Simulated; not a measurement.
Take the following structure.

```yaml
crystal:
  lattice:
    - [4.00585, 0.00000, 0.00000]
    - [0.00000, 17.00217, 0.00000]
    - [-2.00293, 0.00000, 3.46917]
  atoms:
    - { symbol: In, position: [0.41686, 0.83165, 0.72781] }
    - { symbol: In, position: [0.58314, 0.33165, 0.27219] }
    - { symbol: In, position: [0.41686, 0.66835, 0.72781] }
    - { symbol: In, position: [0.58314, 0.16835, 0.27219] }
    - { symbol: Se, position: [0.25058, 0.40687, 0.60608] }
    - { symbol: Se, position: [0.74942, 0.90687, 0.39392] }
    - { symbol: Se, position: [0.25058, 0.09313, 0.60608] }
    - { symbol: Se, position: [0.74942, 0.59313, 0.39392] }
```

> Interpret the file: composition, symmetry and coordination.

The material is InSe. It takes space group P2_1/m (No. 11) on a primitive monoclinic lattice. It has 8 atoms to the cell (4 In, 4 Se). Each In atom has three Se and one In in a distorted tetrahedral arrangement (2.64 Å to Se, 2.78 Å to In) around it. The Se atoms are each bonded to three In in a trigonal pyramidal arrangement at 2.64 Å. The contacts within bonding distance build InSe layers parallel to (010).

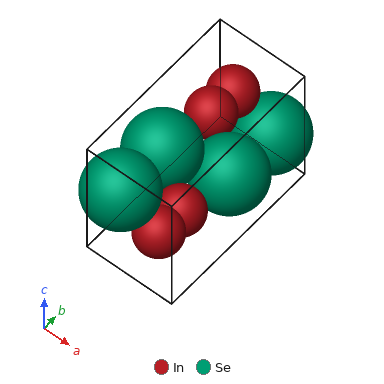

An orthographic space-filling view of the structure, slightly off an axis. Lines trace the edges of the conventional unit cell.

The cell started as a structure as deposited in the Crystallography Open Database. The cell was then strained or its atoms displaced on purpose. It was run through an electronic-structure code as a DFT input.

A run of the PBEsol single point behind this (8 atoms in its input) took 57 s on 2 threads of Intel Xeon Platinum 8375C (Ice Lake), with a peak memory of 1.7 GiB. The command was `dft run input.yaml --threads 2 --pin off --max-ram 5120MiB --backend cpu --events-out ev --progress --plain --runs-dir out`. The host was shared with other jobs. The program was a development build.
